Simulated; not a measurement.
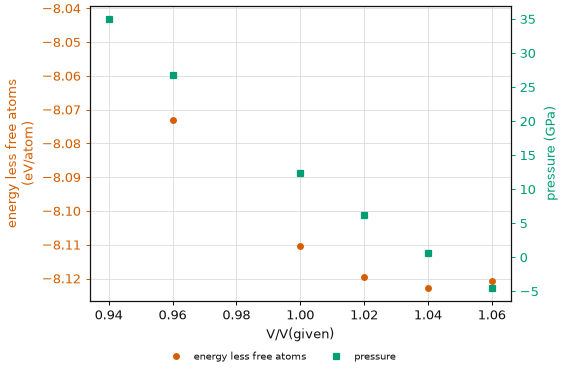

The picture above shows the energy less free atoms and pressure against V/V(given) for AlN, space group Fm-3m (No. 225).

Cell as given: a = 2.797 Å, b = 2.797 Å, c = 2.797 Å, α = 60.00°, β = 60.00°, γ = 60.00°; 2 atoms.

Computed with an electronic-structure code: periodic Kohn-Sham DFT of a crystal at fixed atoms, scaled to the stated factor times the given cell; pressure positive in compression, energy less spherical unpolarised free atoms. Level: LDA.

method all-electron LAPW; relativity scalar; k mesh 12×12×12; occupations Fermi–Dirac; smearing width 0.01 eV; basis error target 0.5 (meV/atom); nucleus Gaussian.

V(given) is 7.74 Å³/atom.

The points at V/V(given) 0.98, 0.99 and 1.01 are left out of the plot. What values does the calculation give there?

| V/V(given) | energy less free atoms (eV/atom) | pressure (GPa) |
| --- | --- | --- |
| 0.98 | −8.0951 | 19.3 |
| 0.99 | −8.1036 | 15.8 |
| 1.01 | −8.1156 | 9.3 |

Cost: 9 timed runs behind this (inputs of 2 atoms) took 8.4 to 13 s of wall time each (median 8.9 s), on one thread of Arm Neoverse V2. The hosts were shared, so the times are rough. The program was a development build.
